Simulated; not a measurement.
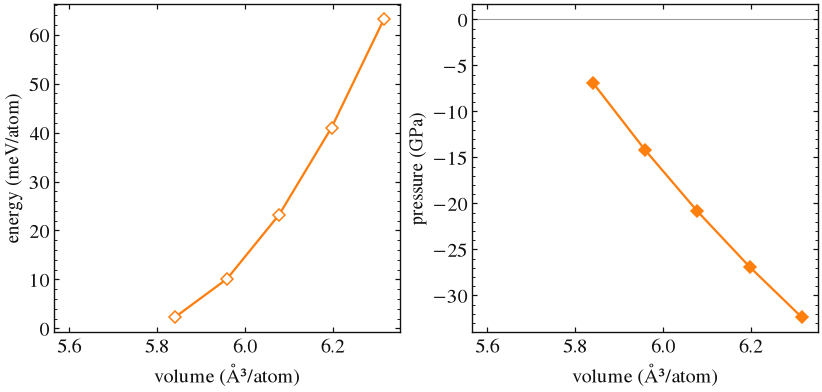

The plot gives the computed energy and pressure against volume for BN, space group F-43m (No. 216).

Cell as given: a = 2.564 Å, b = 2.564 Å, c = 2.564 Å, α = 60.00°, β = 60.00°, γ = 60.00°; 2 atoms.

Computed with an electronic-structure code: plane-wave DFT, no spin polarisation; energies at scaled volumes of the given cell, shape and fractions fixed, counted from the fit's minimum, third-order Birch-Murnaghan fit. Level: LDA.

- k mesh: 13×13×13
- occupations: fixed
- potentials: built-in PAW
- wave cutoff: 420 eV
- density cutoff: 1680 eV

The points at volume 5.6017 Å³/atom and 5.7209 Å³/atom are left out of the plot. What values does the calculation give there?

```tsv
volume (Å³/atom)	energy (meV/atom)	pressure (GPa)
5.6017	4.27	10.09
5.7209	0.07	1.20
```

Timing: the LDA equation of state behind this (2 atoms in its input) needed 4.7 s on 2 threads of Arm Neoverse V1. The host was shared, so the time is rough. The program was a development build.
